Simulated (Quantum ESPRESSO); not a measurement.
Run report: MnNi3, projected density-of-states run (part 1 of 2)

The run: projected density-of-states run of MnNi3 (Pm-3m, 4 atoms in the cell). Method and program: Kohn-Sham DFT of a periodic cell, PBEsol, GBRV 1.5 PBEsol, spin-polarised (Quantum ESPRESSO 7.5).

The structure derives from an entry of the Crystallography Open Database.

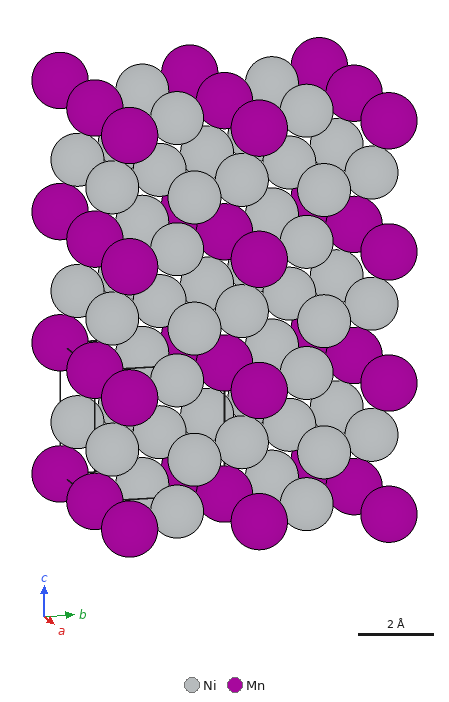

**Figure 1.** The structure as given in the input (spheres-only view of the cell of the calculation, repeated 2 × 2 × 3, seen slightly off an axis). An atom can appear more than once, as a periodic image.

Input
```
&CONTROL
  calculation = 'scf'
  prefix = 'pwscf'
  outdir = './tmp'
  pseudo_dir = './pseudo'
  tprnfor = .true.
  tstress = .true.
  disk_io = 'low'
/
&SYSTEM
  ibrav = 0
  nat = 4
  ntyp = 3
  ecutwfc = 45
  ecutrho = 360
  nbnd = 49
  occupations = 'smearing'
  smearing = 'fd'
  degauss = 0.00367493
  nspin = 2
  starting_magnetization(1) = 0.0556
  starting_magnetization(2) = -0.0556
  starting_magnetization(3) = -0.2667
/
&ELECTRONS
  conv_thr = 8d-10
  electron_maxstep = 120
  mixing_beta = 0.3
/
ATOMIC_SPECIES
Ni1   58.6934 ni_pbesol_v1.4.uspp.F.UPF
Ni2   58.6934 ni_pbesol_v1.4.uspp.F.UPF
Mn    54.9380 mn_pbesol_v1.5.uspp.F.UPF
CELL_PARAMETERS angstrom
   3.5930000000    0.0000000000    0.0000000000
   0.0000000000    3.5930000000    0.0000000000
   0.0000000000    0.0000000000    3.5930000000
ATOMIC_POSITIONS angstrom
Ni1    1.7965000000    1.7965000000    0.0000000000
Ni2    1.7965000000    0.0000000000    1.7965000000
Ni1    0.0000000000    1.7965000000    1.7965000000
Mn     0.0000000000    0.0000000000    0.0000000000
K_POINTS automatic
3 3 3 0 0 0
```

File nscf.in
```
&CONTROL
  calculation = 'nscf'
  prefix = 'pwscf'
  outdir = './tmp'
  pseudo_dir = './pseudo'
  disk_io = 'low'
/
&SYSTEM
  ibrav = 0
  nat = 4
  ntyp = 3
  ecutwfc = 45
  ecutrho = 360
  nbnd = 49
  occupations = 'tetrahedra_opt'
  nspin = 2
  starting_magnetization(1) = 0.0556
  starting_magnetization(2) = -0.0556
  starting_magnetization(3) = -0.2667
/
&ELECTRONS
  conv_thr = 1d-08
  electron_maxstep = 120
  mixing_beta = 0.3
  startingwfc = 'random'
/
ATOMIC_SPECIES
Ni1   58.6934 ni_pbesol_v1.4.uspp.F.UPF
Ni2   58.6934 ni_pbesol_v1.4.uspp.F.UPF
Mn    54.9380 mn_pbesol_v1.5.uspp.F.UPF
CELL_PARAMETERS angstrom
   3.5930000000    0.0000000000    0.0000000000
   0.0000000000    3.5930000000    0.0000000000
   0.0000000000    0.0000000000    3.5930000000
ATOMIC_POSITIONS angstrom
Ni1    1.7965000000    1.7965000000    0.0000000000
Ni2    1.7965000000    0.0000000000    1.7965000000
Ni1    0.0000000000    1.7965000000    1.7965000000
Mn     0.0000000000    0.0000000000    0.0000000000
K_POINTS automatic
5 5 5 0 0 0
```

File projwfc.in
```
&PROJWFC
  prefix = 'pwscf'
  outdir = './tmp'
  filpdos = 'p'
  Emin = 2
  Emax = 27
  DeltaE = 0.05
/
```

Launch command:
```bash
OMP_NUM_THREADS=1 mpirun -n 2 pw.x -nk 2 -in pw.in > pw.out
OMP_NUM_THREADS=1 mpirun -n 2 pw.x -nk 2 -in nscf.in > nscf.out
OMP_NUM_THREADS=1 mpirun -n 1 projwfc.x -in projwfc.in > projwfc.out
```

Log
```
This program is part of the open-source Quantum ESPRESSO suite
     for quantum simulation of materials; please cite
         "P. Giannozzi et al., J. Phys.:Condens. Matter 21 395502 (2009);
         "P. Giannozzi et al., J. Phys.:Condens. Matter 29 465901 (2017);
         "P. Giannozzi et al., J. Chem. Phys. 152 154105 (2020);
          URL
     in publications or presentations arising from this work. More details at

     Message from routine setup:
     using ibrav=0 with symmetry is DISCOURAGED, use correct ibrav instead

     K-points division:     npool     =       2
     Subspace diagonalization in iterative solution of the eigenvalue problem:
     a serial algorithm will be used

     G-vector sticks info
     --------------------
     sticks:   dense  smooth     PW     G-vecs:    dense   smooth      PW
     Sum        1313     665    193                36137    12893    2007

     Using Slab Decomposition

     bravais-lattice index     =            0
     lattice parameter (alat)  =       6.7898  a.u.
     unit-cell volume          =     313.0172 (a.u.)^3
     number of atoms/cell      =            4
     number of atomic types    =            3
     number of electrons       =        69.00
     number of Kohn-Sham states=           49
     kinetic-energy cutoff     =      45.0000  Ry
     charge density cutoff     =     360.0000  Ry
     scf convergence threshold =      8.0E-10
     mixing beta               =       0.3000
     number of iterations used =            8  plain     mixing
     Exchange-correlation= SLA  PW   PSX  PSC
                           (   1   4  10   8   0   0   0)

     celldm(1)=   6.789786  celldm(2)=   0.000000  celldm(3)=   0.000000
     celldm(4)=   0.000000  celldm(5)=   0.000000  celldm(6)=   0.000000

     crystal axes: (cart. coord. in units of alat)
               a(1) = (   1.000000   0.000000   0.000000 )
               a(2) = (   0.000000   1.000000   0.000000 )
               a(3) = (   0.000000   0.000000   1.000000 )

     reciprocal axes: (cart. coord. in units 2 pi/alat)
               b(1) = (  1.000000  0.000000  0.000000 )
               b(2) = (  0.000000  1.000000  0.000000 )
               b(3) = (  0.000000  0.000000  1.000000 )

     PseudoPot. # 1 for Ni read from file:
     ni_pbesol_v1.4.uspp.F.UPF
     Pseudo is Ultrasoft + core correction, Zval = 18.0
     Generated by new atomic code, or converted to UPF format
     Using radial grid of  865 points,  6 beta functions with:
                l(1) =   0
                l(2) =   0
                l(3) =   1
                l(4) =   1
                l(5) =   2
                l(6) =   2
     Q(r) pseudized with 10 coefficients,  rinner =    0.980   0.980   0.980
                                                       0.980   0.980

     PseudoPot. # 2 for Ni read from file:
     ni_pbesol_v1.4.uspp.F.UPF
     Pseudo is Ultrasoft + core correction, Zval = 18.0
     Generated by new atomic code, or converted to UPF format
     Using radial grid of  865 points,  6 beta functions with:
                l(1) =   0
                l(2) =   0
                l(3) =   1
                l(4) =   1
                l(5) =   2
                l(6) =   2
     Q(r) pseudized with 10 coefficients,  rinner =    0.980   0.980   0.980
                                                       0.980   0.980

     PseudoPot. # 3 for Mn read from file:
     mn_pbesol_v1.5.uspp.F.UPF
     Pseudo is Ultrasoft + core correction, Zval = 15.0
     Generated by new atomic code, or converted to UPF format
     Using radial grid of  859 points,  6 beta functions with:
                l(1) =   0
                l(2) =   0
                l(3) =   1
                l(4) =   1
                l(5) =   2
                l(6) =   2
     Q(r) pseudized with  8 coefficients,  rinner =    0.950   0.950   0.950
                                                       0.950   0.950

     atomic species   valence    mass     pseudopotential
     Ni1              18.00    58.69340     Ni( 1.00)
     Ni2              18.00    58.69340     Ni( 1.00)
     Mn               15.00    54.93800     Mn( 1.00)

     Starting magnetic structure
     atomic species   magnetization
     Ni1             0.056
     Ni2            -0.056
     Mn             -0.267

     16 Sym. Ops., with inversion, found

   Cartesian axes

     site n.     atom                  positions (alat units)
         1        Ni1    tau(   1) = (   0.5000000   0.5000000   0.0000000  )
         2        Ni2    tau(   2) = (   0.5000000   0.0000000   0.5000000  )
         3        Ni1    tau(   3) = (   0.0000000   0.5000000   0.5000000  )
         4        Mn     tau(   4) = (   0.0000000   0.0000000   0.0000000  )

     number of k points=     6  Fermi-Dirac smearing, width (Ry)=  0.0037
                       cart. coord. in units 2pi/alat
        k(    1) = (   0.0000000   0.0000000   0.0000000), wk =   0.0370370
        k(    2) = (   0.0000000   0.0000000   0.3333333), wk =   0.1481481
        k(    3) = (   0.0000000   0.3333333   0.3333333), wk =   0.2962963
        k(    4) = (   0.3333333   0.3333333   0.3333333), wk =   0.2962963
        k(    5) = (   0.0000000   0.3333333   0.0000000), wk =   0.0740741
        k(    6) = (   0.3333333   0.0000000   0.3333333), wk =   0.1481481

     Dense  grid:    36137 G-vectors     FFT dimensions: (  45,  45,  45)

     Smooth grid:    12893 G-vectors     FFT dimensions: (  30,  30,  30)

     Check: negative core charge=   -0.000014
     Generating pointlists ...
     new r_m :   0.2917 (alat units)  1.9805 (a.u.) for type    1
     new r_m :   0.2917 (alat units)  1.9805 (a.u.) for type    2
     new r_m :   0.2917 (alat units)  1.9805 (a.u.) for type    3

     Initial potential from superposition of free atoms

     starting charge      62.4999, renormalised to      69.0000
     Starting wfcs are   52 randomized atomic wfcs

     Self-consistent Calculation

     iteration #  1     ecut=    45.00 Ry     beta= 0.30
     Davidson diagonalization with overlap
     ethr =  1.00E-02,  avg # of iterations =  3.9

     total energy              =   -1216.99202603 Ry
     estimated scf accuracy    <      96.79364620 Ry

     total magnetization       =    -1.53 Bohr mag/cell
     absolute magnetization    =     2.13 Bohr mag/cell

     iteration #  2     ecut=    45.00 Ry     beta= 0.30
     Davidson diagonalization with overlap
     ethr =  1.00E-02,  avg # of iterations =  3.0

     total energy              =   -1236.46510654 Ry
     estimated scf accuracy    <      42.00944063 Ry

     total magnetization       =    -0.43 Bohr mag/cell
     absolute magnetization    =     0.57 Bohr mag/cell

     iteration #  3     ecut=    45.00 Ry     beta= 0.30
     Davidson diagonalization with overlap
     ethr =  1.00E-02,  avg # of iterations =  3.1

     total energy              =   -1239.53216582 Ry
     estimated scf accuracy    <       3.67670138 Ry

     total magnetization       =    -2.66 Bohr mag/cell
     absolute magnetization    =     3.45 Bohr mag/cell

     iteration #  4     ecut=    45.00 Ry     beta= 0.30
     Davidson diagonalization with overlap
     ethr =  5.33E-03,  avg # of iterations =  1.4

     total energy              =   -1239.55160267 Ry
     estimated scf accuracy    <       9.67414245 Ry

     total magnetization       =    -1.01 Bohr mag/cell
     absolute magnetization    =     1.49 Bohr mag/cell

     iteration #  5     ecut=    45.00 Ry     beta= 0.30
     Davidson diagonalization with overlap
     ethr =  5.33E-03,  avg # of iterations =  1.2

     total energy              =   -1240.22040840 Ry
     estimated scf accuracy    <       0.94964320 Ry

     total magnetization       =    -3.50 Bohr mag/cell
     absolute magnetization    =     3.58 Bohr mag/cell

     iteration #  6     ecut=    45.00 Ry     beta= 0.30
     Davidson diagonalization with overlap
     ethr =  1.38E-03,  avg # of iterations =  1.2

     total energy              =   -1240.30046807 Ry
     estimated scf accuracy    <       0.68337532 Ry

     total magnetization       =    -3.19 Bohr mag/cell
     absolute magnetization    =     3.40 Bohr mag/cell

     iteration #  7     ecut=    45.00 Ry     beta= 0.30
     Davidson diagonalization with overlap
     ethr =  9.90E-04,  avg # of iterations =  1.0

     total energy              =   -1240.35479423 Ry
     estimated scf accuracy    <       0.04805658 Ry

     total magnetization       =    -3.69 Bohr mag/cell
     absolute magnetization    =     3.85 Bohr mag/cell

     iteration #  8     ecut=    45.00 Ry     beta= 0.30
     Davidson diagonalization with overlap
     ethr =  6.96E-05,  avg # of iterations =  2.5

     negative rho (up, down):  1.796E-04 0.000E+00

     total energy              =   -1240.35357846 Ry
     estimated scf accuracy    <       0.02034335 Ry

     total magnetization       =    -3.86 Bohr mag/cell
     absolute magnetization    =     4.10 Bohr mag/cell

     iteration #  9     ecut=    45.00 Ry     beta= 0.30
     Davidson diagonalization with overlap
     ethr =  2.95E-05,  avg # of iterations =  2.9

     negative rho (up, down):  1.817E-04 0.000E+00

     total energy              =   -1240.37342145 Ry
     estimated scf accuracy    <       0.09416601 Ry

     total magnetization       =    -4.67 Bohr mag/cell
     absolute magnetization    =     5.02 Bohr mag/cell

     iteration # 10     ecut=    45.00 Ry     beta= 0.30
     Davidson diagonalization with overlap
     ethr =  2.95E-05,  avg # of iterations =  1.0

     negative rho (up, down):  1.609E-04 0.000E+00

     total energy              =   -1240.35979685 Ry
     estimated scf accuracy    <       0.12232472 Ry

     total magnetization       =    -4.73 Bohr mag/cell
     absolute magnetization    =     5.09 Bohr mag/cell

     iteration # 11     ecut=    45.00 Ry     beta= 0.30
     Davidson diagonalization with overlap
     ethr =  2.95E-05,  avg # of iterations =  1.3

     negative rho (up, down):  1.199E-04 0.000E+00

     total energy              =   -1240.36813931 Ry
     estimated scf accuracy    <       0.00660500 Ry

     total magnetization       =    -4.50 Bohr mag/cell
     absolute magnetization    =     4.87 Bohr mag/cell

     iteration # 12     ecut=    45.00 Ry     beta= 0.30
     Davidson diagonalization with overlap
     ethr =  9.57E-06,  avg # of iterations =  1.0

     negative rho (up, down):  6.575E-06 0.000E+00

     total energy              =   -1240.36999241 Ry
     estimated scf accuracy    <       0.00460861 Ry

     total magnetization       =    -4.51 Bohr mag/cell
     absolute magnetization    =     4.89 Bohr mag/cell

     iteration # 13     ecut=    45.00 Ry     beta= 0.30
     Davidson diagonalization with overlap
     ethr =  6.68E-06,  avg # of iterations =  1.8

     total energy              =   -1240.37163523 Ry
     estimated scf accuracy    <       0.00168217 Ry

     total magnetization       =    -4.65 Bohr mag/cell
     absolute magnetization    =     5.07 Bohr mag/cell

     iteration # 14     ecut=    45.00 Ry     beta= 0.30
     Davidson diagonalization with overlap
     ethr =  2.44E-06,  avg # of iterations =  2.3

     total energy              =   -1240.37236479 Ry
     estimated scf accuracy    <       0.00048013 Ry

     total magnetization       =    -4.77 Bohr mag/cell
     absolute magnetization    =     5.24 Bohr mag/cell

     iteration # 15     ecut=    45.00 Ry     beta= 0.30
     Davidson diagonalization with overlap
     ethr =  6.96E-07,  avg # of iterations =  1.2

     total energy              =   -1240.37251849 Ry
     estimated scf accuracy    <       0.00026657 Ry

     total magnetization       =    -4.73 Bohr mag/cell
     absolute magnetization    =     5.18 Bohr mag/cell

     iteration # 16     ecut=    45.00 Ry     beta= 0.30
     Davidson diagonalization with overlap
     ethr =  3.86E-07,  avg # of iterations =  1.0

     total energy              =   -1240.37254835 Ry
     estimated scf accuracy    <       0.00005366 Ry

     total magnetization       =    -4.75 Bohr mag/cell
     absolute magnetization    =     5.21 Bohr mag/cell

     iteration # 17     ecut=    45.00 Ry     beta= 0.30
     Davidson diagonalization with overlap
     ethr =  7.78E-08,  avg # of iterations =  1.0
```

The Quantum ESPRESSO run behind this (4 atoms in its input) took 53 s of wall time on 2 MPI ranks of Arm Neoverse V2. The host was shared with other jobs, which can slow a run.
